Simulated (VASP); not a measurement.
**CeH2: a changed input and its effect**

System: CeH2 (Fm-3m, 3 atoms in the cell).
Method of the first run: Kohn-Sham DFT of a periodic cell, PBE, VASP PAW PBE potentials, recommended, spin-polarised (VASP 6.6.1).

The structure derives from an entry of the Crystallography Open Database. 

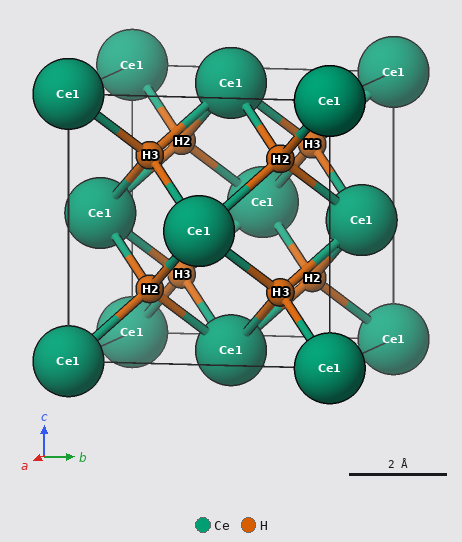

The structure (ball-and-stick view of the cell 4 times as large as that of the calculation, set on its symmetry axes, seen slightly off an axis; atoms are numbered from 1 in the order of the input). Near neighbours in the crystal (not all of them lie inside the picture): Ce has 8 H at 2.42 Å; H has 4 Ce at 2.42 Å.

## INCAR, the first run
```
ADDGRID = False
ALGO = Normal
EDIFF = 1E-8
ENCUT = 900
GGA = PE
ISIF = 2
ISMEAR = 1
ISPIN = 2
LASPH = True
LCHARG = False
LMAXMIX = 6
LORBIT = 11
LREAL = False
LWAVE = False
MAGMOM = 1 0 0
NBANDS = 18
NELM = 100
PREC = Accurate
SIGMA = 0.1
```

## KPOINTS, the first run
```
k-points
0
Gamma
  15 15 15
```

## POSCAR, the first run
```
CeH2
1.0
    0.0000000000      2.7950000000      2.7950000000
    2.7950000000      0.0000000000      2.7950000000
    2.7950000000      2.7950000000      0.0000000000
Ce H
1 2
Direct
    0.0000000000      0.0000000000      0.0000000000
    0.7500000000      0.7500000000      0.7500000000
    0.2500000000      0.2500000000      0.2500000000
```

Command:
```bash
cat potpaw_PBE.64/Ce/POTCAR potpaw_PBE.64/H/POTCAR > POTCAR
mpirun -np 1 vasp_std > vasp.out
```

Hardware: 1 thread of Intel Xeon @ 2.50GHz (Skylake/Cascade Lake), 64 GiB of memory available, shared host.

## OSZICAR and lines of OUTCAR (the first run)
```
N       E                     dE             d eps       ncg     rms          rms(c)
DAV:   1     0.123836755449E+03    0.12384E+03   -0.76218E+03  8712   0.128E+03
DAV:   2     0.253102660137E+01   -0.12131E+03   -0.94094E+02 10762   0.182E+02
DAV:   3    -0.145964058880E+02   -0.17127E+02   -0.16470E+02  9620   0.880E+01
DAV:   4    -0.150630610258E+02   -0.46666E+00   -0.45931E+00 12812   0.123E+01
DAV:   5    -0.151027467668E+02   -0.39686E-01   -0.39605E-01 12868   0.271E+00    0.908E+00
DAV:   6    -0.154960073974E+02   -0.39326E+00   -0.13469E+01 10974   0.159E+01    0.152E+01
DAV:   7    -0.142532234765E+02    0.12428E+01   -0.29725E+00  9330   0.126E+01    0.371E+00
DAV:   8    -0.142114066322E+02    0.41817E-01   -0.18075E-01 10710   0.244E+00    0.223E+00
DAV:   9    -0.141892328354E+02    0.22174E-01   -0.71449E-02 12044   0.169E+00    0.108E+00
DAV:  10    -0.141855031855E+02    0.37296E-02   -0.89663E-03 12726   0.613E-01    0.303E-01
DAV:  11    -0.141863642309E+02   -0.86105E-03   -0.16396E-03 12206   0.266E-01    0.250E-01
DAV:  12    -0.141862290858E+02    0.13515E-03   -0.70290E-04 12152   0.197E-01    0.209E-01
DAV:  13    -0.141859774203E+02    0.25167E-03   -0.10206E-04 11528   0.865E-02    0.308E-02
DAV:  14    -0.141859767762E+02    0.64411E-06   -0.10695E-05 14004   0.180E-02    0.115E-02
DAV:  15    -0.141859773832E+02   -0.60706E-06   -0.21206E-06 10386   0.776E-03    0.483E-03
DAV:  16    -0.141859774130E+02   -0.29730E-07   -0.24574E-07 12180   0.424E-03    0.186E-03
DAV:  17    -0.141859774122E+02    0.75761E-09   -0.63084E-08 12534   0.155E-03
   1 F= -.14185977E+02 E0= -.14182582E+02  d E =-.101871E-01  mag=     0.9727
[... from OUTCAR:]
  free energy    TOTEN  =       -14.18597741 eV
  energy without entropy =      -14.17579034  energy(sigma->0) =      -14.18258172
 E-fermi :   5.3925     XC(G=0):  -9.7167     alpha+bet :-12.7975
  free  energy   TOTEN  =       -14.1859774122 eV
  energy  without entropy=      -14.1757903427  energy(sigma->0) =      -14.18258172
```

For the second run the input was changed thus:
```diff
-EDIFF = 1E-8
-ENCUT = 900
+EDIFF = 1E-6
+ENCUT = 250
-  15 15 15
+  5 5 5
-    0.0000000000      0.0000000000      0.0000000000
-    0.7500000000      0.7500000000      0.7500000000
-    0.2500000000      0.2500000000      0.2500000000
+    0.0249930000     -0.0000330000     -0.0200730000
+    0.7716790000      0.7272930000      0.7488480000
+    0.2701140000      0.2698760000      0.2277270000
```

What does this change do to the results?

With the same functional and potentials, the second run lies 23.8 meV per atom higher (other lines of the input change too). The net moment of the cell goes from 0.97 to 1.03 μB. The pressure goes from −3.71 to −7.67 GPa. The largest force goes from 0.000 to 0.263 eV/Å. The SCF takes 52 iterations against 17. The irreducible k-points go from 120 to 63. The plane waves at Γ go from 2709.0 to 396.0. On the same kind of shared host the second run took about 0.24 times as long.

## OSZICAR and lines of OUTCAR (the second run)
```
N       E                     dE             d eps       ncg     rms          rms(c)
DAV:   1     0.734610127584E+02    0.73461E+02   -0.32765E+03  4560   0.463E+02
DAV:   2    -0.855639536556E+01   -0.82017E+02   -0.72006E+02  4994   0.126E+02
DAV:   3    -0.147562931010E+02   -0.61999E+01   -0.60500E+01  5340   0.445E+01
DAV:   4    -0.149715241400E+02   -0.21523E+00   -0.21402E+00  7604   0.611E+00
DAV:   5    -0.149731290583E+02   -0.16049E-02   -0.16037E-02  5840   0.517E-01    0.868E+00
DAV:   6    -0.153878401138E+02   -0.41471E+00   -0.14288E+01  5662   0.144E+01    0.150E+01
DAV:   7    -0.141633624314E+02    0.12245E+01   -0.27234E+00  4944   0.111E+01    0.356E+00
[...]
DAV:  44    -0.141144054382E+02   -0.33249E-04   -0.31592E-05  7232   0.236E-02    0.164E-01
DAV:  45    -0.141143494837E+02    0.55955E-04   -0.19392E-04  6072   0.697E-02    0.159E-01
DAV:  46    -0.141143999561E+02   -0.50472E-04   -0.16869E-05  5654   0.266E-02    0.156E-01
DAV:  47    -0.141143370293E+02    0.62927E-04   -0.36164E-04  6008   0.939E-02    0.148E-01
DAV:  48    -0.141144073159E+02   -0.70287E-04   -0.80757E-05  7024   0.385E-02    0.147E-01
DAV:  49    -0.141144499925E+02   -0.42677E-04   -0.48015E-06  5804   0.113E-02    0.148E-01
DAV:  50    -0.141144568547E+02   -0.68622E-05   -0.54016E-06  2446   0.101E-02    0.148E-01
DAV:  51    -0.141144585117E+02   -0.16570E-05   -0.85468E-07  2448   0.699E-03    0.148E-01
DAV:  52    -0.141144587373E+02   -0.22558E-06   -0.12944E-07  2364   0.284E-03
   1 F= -.14114459E+02 E0= -.14110693E+02  d E =-.112975E-01  mag=     1.0333
[... from OUTCAR:]
  free energy    TOTEN  =       -14.11445874 eV
  energy without entropy =      -14.10316120  energy(sigma->0) =      -14.11069289
 E-fermi :   5.4470     XC(G=0):  -9.7131     alpha+bet :-12.7975
  free  energy   TOTEN  =       -14.1144587373 eV
  energy  without entropy=      -14.1031612041  energy(sigma->0) =      -14.11069289
```

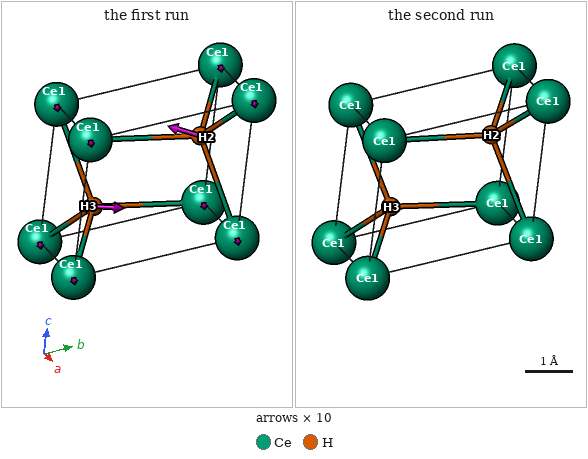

The two input geometries at one scale (ball-and-stick view of the cell of the calculation, seen slightly off an axis). The pink arrows on the first give the shifts of the atoms relative to the cell, with their mean removed, magnified 10 times. The atom that moves furthest is H2 (0.076 Å). By element the largest moves are H 0.076 Å, Ce 0.018 Å. (The mean shift of all atoms is removed.) The cell stays as it was. Among the contacts that change: Ce1–H2 2.421 → 2.348 Å, Ce1–H3 2.421 → 2.356 Å.

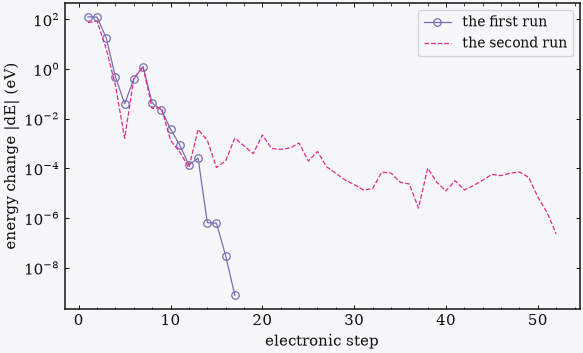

Convergence of the two runs: energy change |dE| against the electronic step. The first run takes 17 steps in all, and the second run takes 52.

## The two runs side by side

| quantity | the first run | the second run |
| --- | --- | --- |
| outcome | converged | converged |
| free energy per atom (eV) | −4.7287 | −4.7048 |
| energy per atom, smearing taken to zero (eV) | −4.7275 | −4.7036 |
| gap on the mesh (eV) | 0.00 | 0.00 |
| net moment of the cell (μB) | 0.97 | 1.03 |
| pressure (GPa) | −3.71 | −7.67 |
| largest force (eV/Å) | 0.000 | 0.263 |
| SCF iterations | 17 | 52 |
| irreducible k-points | 120 | 63 |
| plane waves at Γ | 2709 | 396 |

For the second run: The settings depart from the standard set-up of this series, which can bear on the numbers.

Cost: of two timed runs behind this (PBE single point; inputs of 3 atoms), the shorter took 2.8 min of wall time and the longer 11 min, on one MPI rank of Intel Xeon Platinum 8259CL (Skylake/Cascade Lake). The machines were shared with other jobs, which can slow a run.
